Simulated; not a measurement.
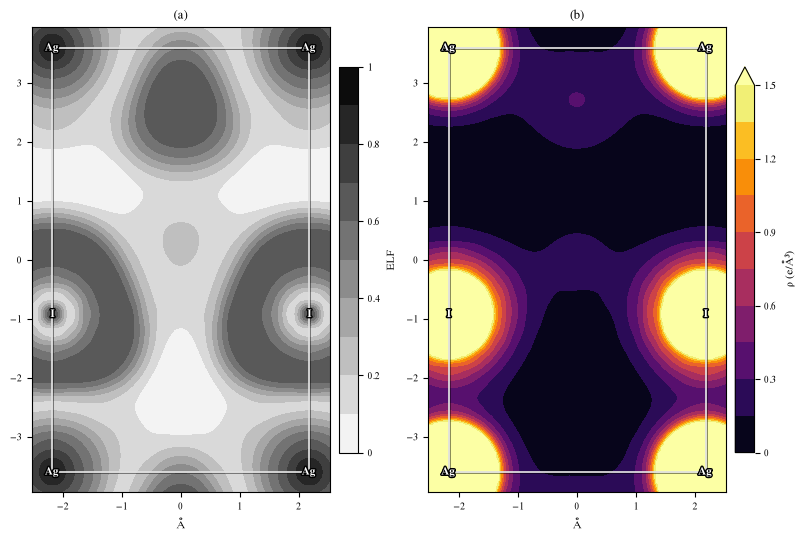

The picture shows: AgI. (a) ELF; (b) valence electron density on the (100) plane of the conventional cell.

Space group P6₃mc; computed pressure about 4 GPa in this cell.

Level of theory: DFT, LDA, PAW with the program's default frozen-core files, scalar-relativistic; relaxation of cell and atoms.

In a PAW calculation such maps are meaningful between the atoms, not at the nuclei.

```yaml
crystal:
  lattice:
    - [4.35617, 0.00000, 0.00000]
    - [-2.17808, 3.77255, 0.00000]
    - [0.00000, 0.00000, 7.19108]
  atoms:
    - { symbol: Ag, position: [0.66667, 0.33333, 0.62916] }
    - { symbol: Ag, position: [0.33333, 0.66667, 0.12916] }
    - { symbol: I, position: [0.66667, 0.33333, 0.00084] }
    - { symbol: I, position: [0.33333, 0.66667, 0.50084] }
```

### Describe what can be read from this map.

Atoms in the plane: Ag and I.
Ag–I (2.67 Å): ρ at the midpoint is about 0.42 e/Å³; the ELF is about 0.40 at the midpoint and 0.15 at its lowest between the atoms.
Between the atoms the lowest density in this plane is 0.02 e/Å³.
The features right at Ag lie inside the PAW spheres, where the map follows smoothed inner orbitals and isn't to be read closely.

The LDA relaxation behind this (4 atoms in its input) needed 35 s of wall time on one thread of Intel Xeon 6975P-C (Granite Rapids), with a peak memory of 0.45 GiB. The command was `dft run input.yaml --threads 1 --pin off --max-ram 3072MiB --backend cpu --events-out ev --progress --plain --runs-dir out`. The host was shared with other jobs. The program was a development build.
